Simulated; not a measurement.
## K₃AlH₆ (charge +1): field-gradient calculation (part 1 of 2)

System: K₃AlH₆ (P2₁/c, 20 atoms in the cell, total charge +1).
Method: DFT, PBE, plane waves, PAW, no spin polarisation.

The structure derives from a Materials Project entry.

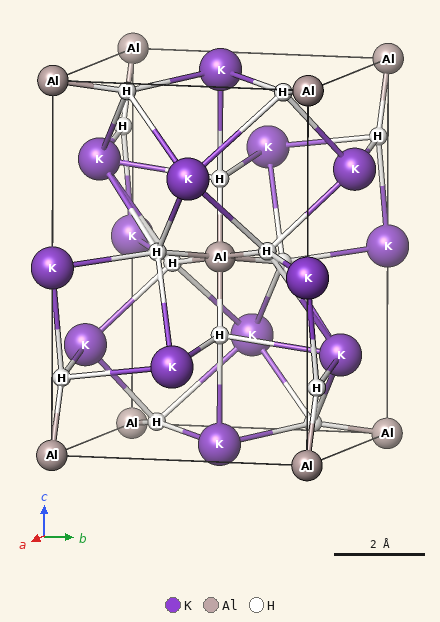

**Figure 1.** The structure (ball-and-stick view of the reduced cell, seen slightly off an axis).

**Input**
```yaml
crystal:
  lattice:
    - [5.9751439693, 0.0, 0.0]
    - [0.0, 6.01243194, 0.0]
    - [-5.8916809904, 0.0, 8.4809446789]
  atoms:
    - { symbol: K, position: [0.5, 0.5, 0.0] }
    - { symbol: K, position: [0.5, 0.0, 0.5] }
    - { symbol: K, position: [0.24292875, 0.02830717, 0.74905621] }
    - { symbol: K, position: [0.75707125, 0.52830717, 0.75094379] }
    - { symbol: K, position: [0.75707125, 0.97169283, 0.25094379] }
    - { symbol: K, position: [0.24292875, 0.47169283, 0.24905621] }
    - { symbol: Al, position: [0.0, 0.5, 0.5] }
    - { symbol: Al, position: [0.0, 0.0, 0.0] }
    - { symbol: H, position: [0.1311751, 0.26176768, 0.46423214] }
    - { symbol: H, position: [0.8688249, 0.76176768, 0.03576786] }
    - { symbol: H, position: [0.8688249, 0.73823232, 0.53576786] }
    - { symbol: H, position: [0.1311751, 0.23823232, 0.96423214] }
    - { symbol: H, position: [0.79261454, 0.17113132, 0.02908123] }
    - { symbol: H, position: [0.20738546, 0.67113132, 0.47091877] }
    - { symbol: H, position: [0.20738546, 0.82886868, 0.97091877] }
    - { symbol: H, position: [0.79261454, 0.32886868, 0.52908123] }
    - { symbol: H, position: [0.26197625, 0.0194606, 0.20297774] }
    - { symbol: H, position: [0.73802375, 0.5194606, 0.29702226] }
    - { symbol: H, position: [0.73802375, 0.9805394, 0.79702226] }
    - { symbol: H, position: [0.26197625, 0.4805394, 0.70297774] }
kpoints:
  mp_grid: { grid: [6, 5, 4] }
scf:
  occupations: { method: fermi_dirac, width: 0.02 }
  initial_density: { chi_scale: 0.1 }
hamiltonian:
  xc: pbe
  pseudopotentials: { kind: paw }
output:
  forces: true
  stress: true
  populations: true
  efg:
    quadrupole_moments_barn: { K: 0.0603, Al: 0.1466, H: 0.00285783 }
    contact_densities: true
  write_density: true
  write_potential: true
  elf: true
  volumetric_format: npy
total_charge: 1
```

Machine: 1 thread of Intel Xeon (Granite Rapids), 128 GiB of memory available, shared host.

Command:
```bash
dft run input.yaml --threads 1 --pin off --max-ram 2560MiB --backend cpu --events-out ev --progress --plain --runs-dir out
```

**What the program printed**
```
Engine: dft, x86_64-unknown-linux-gnu
Pseudopotentials: kind: paw
Pseudopotential: K, paw, valence charge 9, recommended cutoff 420 eV (normal), K.paw
Pseudopotential: Al, paw, valence charge 3, recommended cutoff 420 eV (normal), Al.paw
Pseudopotential: H, paw, valence charge 1, recommended cutoff 420 eV (normal), H.paw
Functional definition: PBE
  parameter kappa = 0.804
  parameter beta = 0.06672455060314922
  exchange = pbe_x(kappa = kappa, mu = beta*pi^2/3)
  correlation = pbe_c(beta = beta)
Crystal: 20 atoms, lattice volume = 304.679 Å³
Basis set: ecut = 420 eV, 5937 PW (Γ), exchange–correlation on 80×90×144 points (8 copies of the dense FFT grid, shifted against one another)
Bands: 56, of which v1, the nominal top of the filled ones, is band 36 counted from 1 (35 counted from 0)
Symmetry: 4 space group operations
Space group: P21/c (ITA 14), of the structure as read, at distance tolerance 6.7e-5 Å
k-points: 42 of 120
Non-local potential: K, projectors of the file, l = 0: 3, l = 1: 2, l = 2: 2
Non-local potential: Al, projectors of the file, l = 0: 2, l = 1: 2, l = 2: 1
Non-local potential: H, projectors of the file, l = 0: 2, l = 1: 1
PAW form: soft (Blöchl's): semilocal exchange-correlation on the pseudo side does not see the compensation charge
PAW one-centre angular grid: K, 110 points (default); XC on 64 Gauss nodes
PAW one-centre angular grid: Al, 110 points (default); XC on 64 Gauss nodes
PAW one-centre angular grid: H, 110 points (default); XC on 64 Gauss nodes
Initial density: superposition of atomic densities (chi_scale 0.1, normalization cell, long waves kept (reshape's long-wave potential 0.02 eV rms))
Initial wavefunctions: pseudopotential atomic-orbital guess
Functional: x = pbe(κ = 0.804, μ = 0.2195149727645171), c = pbe(β = 0.06672455060314922)
SCF iter   1: F=—  HF=-10501.259692 eV  |F-HF|=—  |Δ(HF+E_count)|=         —  Δρ=5.19e-2  dr2=8.08e0  ethr=3.10e-3  ⟨swp⟩=7.7  Hψ=12122  notcnv=0  defer=216
preconditioner: auto → Kerker (q_TF=auto, 2.140 Å⁻¹)  [metal: Δε(μ)=0.003 eV  Ē_g=14.646 eV  σ=0.020 eV  W_gap=0.03  n_scr=48 (ndim 8)  ℏωp=16.3 eV  f_vac=0.000  D(μ)=24.71/eV (n_scr^D=286)]
SCF iter   2: F=—  HF=-10499.610734 eV  |F-HF|=—  |Δ(HF+E_count)|=    1.65e0  Δρ=3.00e-2  dr2=3.16e0  ethr=3.10e-3  ⟨swp⟩=2.4  Hψ=3178  notcnv=0  defer=564
SCF iter   3: F=—  HF=-10498.721418 eV  |F-HF|=—  |Δ(HF+E_count)|=   8.89e-1  Δρ=4.90e-3  dr2=9.95e-2  ethr=3.10e-3  ⟨swp⟩=2.0  Hψ=2454  notcnv=0  defer=564
SCF iter   4: F=—  HF=-10498.773583 eV  |F-HF|=—  |Δ(HF+E_count)|=   5.22e-2  Δρ=1.10e-3  dr2=1.04e-2  ethr=1.40e-4  ⟨swp⟩=2.4  Hψ=2489  notcnv=0  defer=621
SCF iter   5: F=—  HF=-10498.777030 eV  |F-HF|=—  |Δ(HF+E_count)|=   3.45e-3  Δρ=3.63e-4  dr2=5.10e-4  ethr=1.46e-5  ⟨swp⟩=2.1  Hψ=2461  notcnv=0  defer=621
SCF iter   6: F=—  HF=-10498.777283 eV  |F-HF|=—  |Δ(HF+E_count)|=   2.53e-4  Δρ=8.06e-5  dr2=3.98e-5  ethr=7.18e-7  ⟨swp⟩=3.0  Hψ=3227  notcnv=0  defer=621
SCF iter   7: F=—  HF=-10498.777191 eV  |F-HF|=—  |Δ(HF+E_count)|=   9.15e-5  Δρ=3.39e-5  dr2=9.86e-6  ethr=5.60e-8  ⟨swp⟩=2.1  Hψ=2951  notcnv=0  defer=621
SCF iter   8: F=—  HF=-10498.777193 eV  |F-HF|=—  |Δ(HF+E_count)|=   1.67e-6  Δρ=1.08e-5  dr2=6.92e-7  ethr=1.39e-8  ⟨swp⟩=2.9  Hψ=2947  notcnv=0  defer=621
SCF iter   9: F=-10498.777193 eV  HF=-10498.777193 eV  |F-HF|=4.83e-8  |Δ(HF+E_count)|=   3.70e-7  Δρ=3.49e-6  dr2=6.97e-8  ethr=1.41e-10  ⟨swp⟩=18.8  Hψ=19433  notcnv=0
SCF 1 converged in 9 iterations: F = -10498.777193 eV  dr2 = 6.97e-8
  greatest PAW one-centre occupation: 0.988 electrons in one spin orbital (limit 2), on the K atom at site 1 (counted from 0), in its partial waves of l = 0
SCF converged after 9 iterations
Free energy (F): -10498.777193 eV
Harris-Foulkes:  -10498.777193 eV  (|F-HF|=4.83e-8)
Internal energy: -10498.748932 eV  (E = F + TS)
E sigma→0 (E₀):  -10498.763063 eV
Entropy (-TS):   -0.028261 eV (-1.413 meV/atom)
Fermi energy:    2.276897 eV
--- Per-component energies (eV) ---
  E_band       = -685.877628
  E_kinetic    = 1730.696099
  E_local      = -3673.338563  (includes V_loc(G=0)·N_el)
  E_nonlocal   = 111.093731
  E_hartree    = 1256.668702
  E_xc         = -993.859140
  E_vxc        = -1180.710534  (∫ρ·V_xc dr)
  E_paw        = -5630.808717  (= ΣΔE_a)
  E_vpaw       = -186.934901  (= ΣTr[D̂ρ^β])
  E_aug_tail   = -0.014266  (compensation charges beyond the density's cutoff)
  E_ewald      = -3299.186778
  E_smearing   = -0.028261  (= −TS)
  E_closure    = -0.000000  (closes the sum)
  E_deformation_potential = 10.698484  (in the stress; not in F)
  Σ components = -10498.777193   (vs F -10498.777193, Δ=0.00e0)
--- Forces (eV/Å), atoms counted from 1 ---
  atom   1  K      0.00000000     0.00000000    -0.00000000
  atom   2  K      0.00000000     0.00000000     0.00000000
  atom   3  K      0.02135871    -0.03896681     0.00766280
  atom   4  K     -0.02135871    -0.03896681    -0.00766280
  atom   5  K     -0.02135871     0.03896681    -0.00766280
  atom   6  K      0.02135871     0.03896681     0.00766280
  atom   7  Al    -0.00000000     0.00000000     0.00000000
  atom   8  Al     0.00000000     0.00000000     0.00000000
  atom   9  H     -0.02242493     0.04441461     0.02509953
  atom  10  H      0.02242493     0.04441461    -0.02509953
  atom  11  H      0.02242493    -0.04441461    -0.02509953
  atom  12  H     -0.02242493    -0.04441461     0.02509953
  atom  13  H      0.04344065    -0.01930576    -0.01591094
  atom  14  H     -0.04344065    -0.01930576     0.01591094
  atom  15  H     -0.04344065     0.01930576     0.01591094
  atom  16  H      0.04344065     0.01930576    -0.01591094
  atom  17  H     -0.02598617    -0.02311644    -0.04346481
  atom  18  H      0.02598617    -0.02311644     0.04346481
  atom  19  H      0.02598617     0.02311644     0.04346481
  atom  20  H     -0.02598617     0.02311644    -0.04346481
  max |Σ_I F_I| component: 6.94e-18 eV/Å
--- Stress (GPa, compression-positive) ---
        3.094059       0.000000       0.029553
        0.000000       3.012865      -0.000000
        0.029556      -0.000000       3.046618
  P = ⅓ Tr σ = 3.0512 GPa (30.512 kbar)
--- PAW observables at the nuclei: V_zz in 10²¹ V/m², potentials from the cell's mean, atoms counted from 1 ---
  atom   1  K  V_zz =    -0.262187   η = 0.5558   by run symmetry: allowed   C_q = -0.3823 MHz
            electrostatic potential = -2062.138712 V   contact ρ = 34768.681688 e/Å³
  atom   2  K  V_zz =    -0.262187   η = 0.5558   by run symmetry: allowed   C_q = -0.3823 MHz
            electrostatic potential = -2062.138712 V   contact ρ = 34768.681688 e/Å³
  atom   3  K  V_zz =    -0.637439   η = 0.7297   by run symmetry: allowed   C_q = -0.9294 MHz
            electrostatic potential = -2062.010169 V   contact ρ = 34766.845654 e/Å³
  atom   4  K  V_zz =    -0.637439   η = 0.7297   by run symmetry: allowed   C_q = -0.9294 MHz
            electrostatic potential = -2062.010169 V   contact ρ = 34766.845654 e/Å³
  atom   5  K  V_zz =    -0.637439   η = 0.7297   by run symmetry: allowed   C_q = -0.9294 MHz
            electrostatic potential = -2062.010169 V   contact ρ = 34766.845654 e/Å³
  atom   6  K  V_zz =    -0.637439   η = 0.7297   by run symmetry: allowed   C_q = -0.9294 MHz
            electrostatic potential = -2062.010169 V   contact ρ = 34766.845654 e/Å³
  atom   7  Al V_zz =    +0.136887   η = 0.9269   by run symmetry: allowed   C_q = +0.4852 MHz
            electrostatic potential = -1224.630408 V   contact ρ = 10080.234507 e/Å³
  atom   8  Al V_zz =    +0.136887   η = 0.9269   by run symmetry: allowed   C_q = +0.4852 MHz
            electrostatic potential = -1224.630408 V   contact ρ = 10080.234507 e/Å³
  atom   9  H  V_zz =    +0.624744   η = 0.0311   by run symmetry: allowed   C_q = +0.0432 MHz
            electrostatic potential = -39.432116 V   contact ρ = 2.821678 e/Å³
  atom  10  H  V_zz =    +0.624744   η = 0.0311   by run symmetry: allowed   C_q = +0.0432 MHz
            electrostatic potential = -39.432116 V   contact ρ = 2.821678 e/Å³
  atom  11  H  V_zz =    +0.624744   η = 0.0311   by run symmetry: allowed   C_q = +0.0432 MHz
            electrostatic potential = -39.432116 V   contact ρ = 2.821678 e/Å³
  atom  12  H  V_zz =    +0.624744   η = 0.0311   by run symmetry: allowed   C_q = +0.0432 MHz
            electrostatic potential = -39.432116 V   contact ρ = 2.821678 e/Å³
  atom  13  H  V_zz =    +0.638071   η = 0.0416   by run symmetry: allowed   C_q = +0.0441 MHz
            electrostatic potential = -39.417127 V   contact ρ = 2.826301 e/Å³
  atom  14  H  V_zz =    +0.638071   η = 0.0416   by run symmetry: allowed   C_q = +0.0441 MHz
            electrostatic potential = -39.417127 V   contact ρ = 2.826301 e/Å³
  atom  15  H  V_zz =    +0.638071   η = 0.0416   by run symmetry: allowed   C_q = +0.0441 MHz
            electrostatic potential = -39.417127 V   contact ρ = 2.826301 e/Å³
  atom  16  H  V_zz =    +0.638071   η = 0.0416   by run symmetry: allowed   C_q = +0.0441 MHz
            electrostatic potential = -39.417127 V   contact ρ = 2.826301 e/Å³
  atom  17  H  V_zz =    +0.637504   η = 0.0511   by run symmetry: allowed   C_q = +0.0441 MHz
            electrostatic potential = -39.500425 V   contact ρ = 2.833851 e/Å³
  atom  18  H  V_zz =    +0.637504   η = 0.0511   by run symmetry: allowed   C_q = +0.0441 MHz
            electrostatic potential = -39.500425 V   contact ρ = 2.833851 e/Å³
  atom  19  H  V_zz =    +0.637504   η = 0.0511   by run symmetry: allowed   C_q = +0.0441 MHz
            electrostatic potential = -39.500425 V   contact ρ = 2.833851 e/Å³
  atom  20  H  V_zz =    +0.637504   η = 0.0511   by run symmetry: allowed   C_q = +0.0441 MHz
            electrostatic potential = -39.500425 V   contact ρ = 2.833851 e/Å³
--- Band table (eV; the first three rows and the last of 42) ---
  k-point 0: bands = ["-26.7666", "-26.7260", "-26.7200", "-26.7148", "-26.7110", "-26.6757", "-10.5081", "-10.4884", "-10.3812", "-10.3649", "-10.3414", "-10.3397", "-10.2902", "-10.2890", "-10.2856", "-10.2701", "-10.1915", "-10.1905", "-10.1770", "-10.1342", "-10.1126", "-10.1067", "-10.0830", "-10.0634", "-3.4428", "-3.0081", "-0.0915", "0.3442", "0.3504", "0.3708", "0.3811", "0.3933", "1.6030", "1.9060", "2.0110", "2.2714", "5.5320", "6.0249", "7.3218", "7.3777", "7.5808", "8.0054", "8.1139", "8.4326", "8.7162", "8.7719", "8.8081", "8.8676", "9.3655", "9.3969", "9.4211", "9.4722", "9.8685", "10.2778", "10.3072", "10.5228"]
```

The run behind this (20 atoms in its input) took 29 s (wall time) on one thread of Intel Xeon 6975P-C (Granite Rapids). The machine was shared, and the program was a development build.
